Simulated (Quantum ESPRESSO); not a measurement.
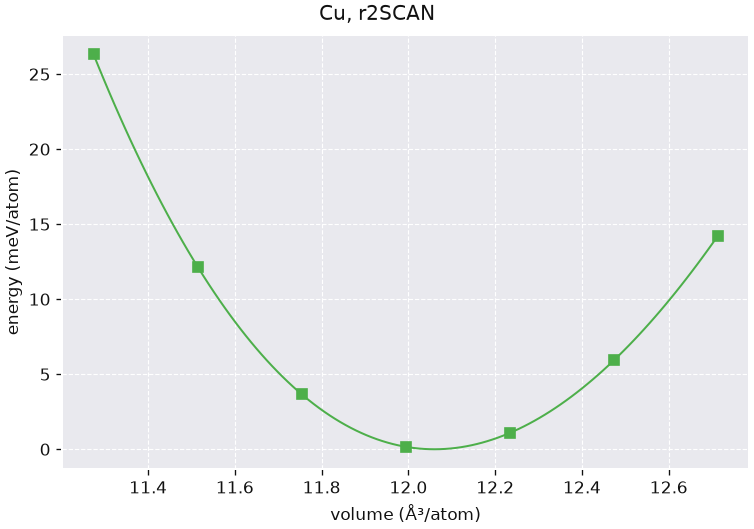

The plot gives the computed energy against volume for Cu, space group Cmcm (No. 63).

Starting cell:
```
Cu
1.0
     1.21846   -3.97638    0.00000
     1.21846    3.97638    0.00000
     0.00000    0.00000    2.47550
Cu
2
Direct
  0.86613 0.13387 0.75000
  0.13387 0.86613 0.25000
```

Computed with Quantum ESPRESSO 7.5: plane-wave DFT, no spin polarisation; energies at scaled volumes of the given cell, shape and fractions fixed, counted from the fit's minimum, third-order Birch-Murnaghan fit. Level: r2SCAN.

k mesh 4×4×4; occupations Fermi–Dirac; smearing width 0.05 eV; potentials SG15 PBE 1.2; wave cutoff 1197 eV; density cutoff 4789 eV.

From this curve and the settings, what does the calculation give for the pressure at the same points?

The pressure falls from 11.33 GPa at volume 11.27 Å³/atom to −6.74 GPa at 12.71 Å³/atom, and changes sign near 12.05 Å³/atom.

```
volume (Å³/atom)  pressure (GPa)
           11.27           11.33
           11.51            7.33
           11.75            3.80
           11.99            0.66
           12.23           -2.11
           12.47           -4.57
           12.71           -6.74
```

Caveats: coarse k mesh; potentials made for another functional; the atomic fractions, and in a volume scan the shape, are frozen while scaling, which makes layered, chain and framework solids too stiff.

Timing: the r2SCAN equation of state behind this (2 atoms in its input) took 4.7 min of wall time on 2 MPI ranks of Intel Xeon 6975P-C (Granite Rapids). Launch command: `OMP_NUM_THREADS=1 mpirun -n 2 pw.x -nk 2 -in pw.in > pw.out`. The host was shared with other jobs.
